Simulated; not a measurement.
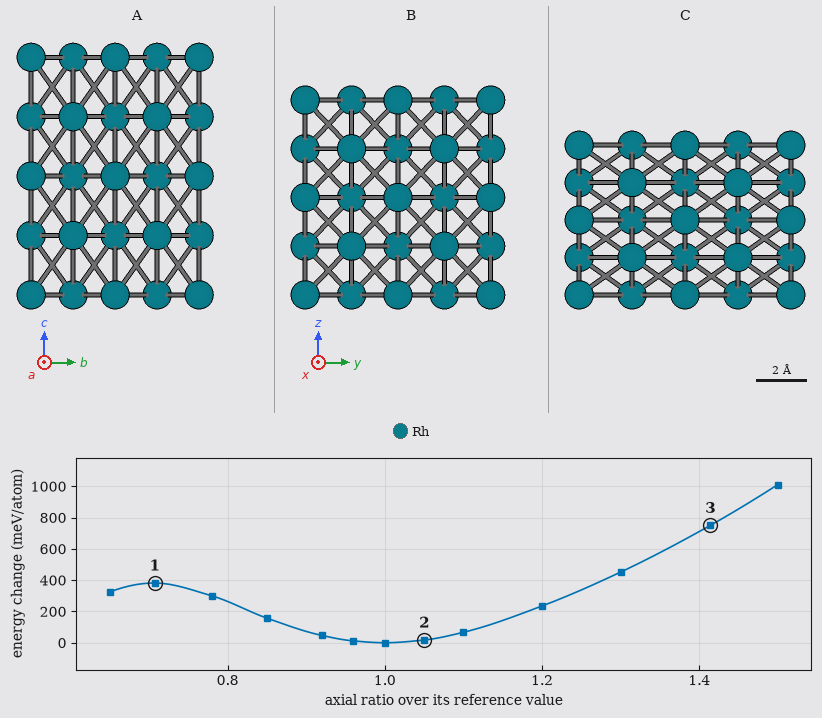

A scan of solid Rh (Fm-3m): the ratio of the cell's length along z to its lengths across, counted as 1 for the reference, is changed at fixed volume (a tetragonal or Bain path), with the atoms kept at their fractional coordinates. x, y and z are the Cartesian axes of the input. The frames are shuffled; the numbered points of the plot belong to them. A ball-and-stick model of the conventional cell (4 times the calculation's cell), repeated 2 × 2 × 2 with one cell outlined, seen along the a axis. Lengths and directions refer to the drawn axes.

Computed with DFT PBEsol, scalar-relativistic, plane waves, PAW. Settings: plane-wave cutoff 420 eV; k-point mesh 24 × 24 × 24; occupations gaussian; smearing width 0.15 eV; no spin polarisation. Energies (free energies at the smearing named) are counted from the cell as listed in its source, which wasn't relaxed.

Which frame belongs to which numbered point?

Point 1 is frame C (the relative ratio 0.707, 382 meV/atom); 2 is frame B (the relative ratio 1.05, 17 meV/atom); 3 is frame A (the relative ratio 1.414, 750 meV/atom). Of the computed points the lowest is at the relative ratio 1.00, 0 meV/atom. A local maximum lies at 0.707 (382 meV/atom). The end points stand at 324 meV/atom (0.65) and 1011 meV/atom (1.50). The unrelaxed reference is under a pressure of −5.1 GPa. The distortion takes the space group from Fm-3m to I4/mmm, except for Im-3m at 0.707. At the relative ratio 1.50 the cell of the drawing goes a 3.803 → 3.322 Å, b 3.803 → 3.322 Å, c 3.803 → 4.983 Å.

Time and hardware: 13 of the runs behind this (PBEsol single point) needed 2.5 to 9.7 s of wall time each (median 6.8 s), on one thread of Intel Xeon Platinum 8488C (Sapphire Rapids). Launch command: `dft run input.yaml --threads 1 --pin off --max-ram 2560MiB --backend cpu --events-out ev --progress --plain --runs-dir out`. The hosts were shared, so the times are rough. The program was a development build.
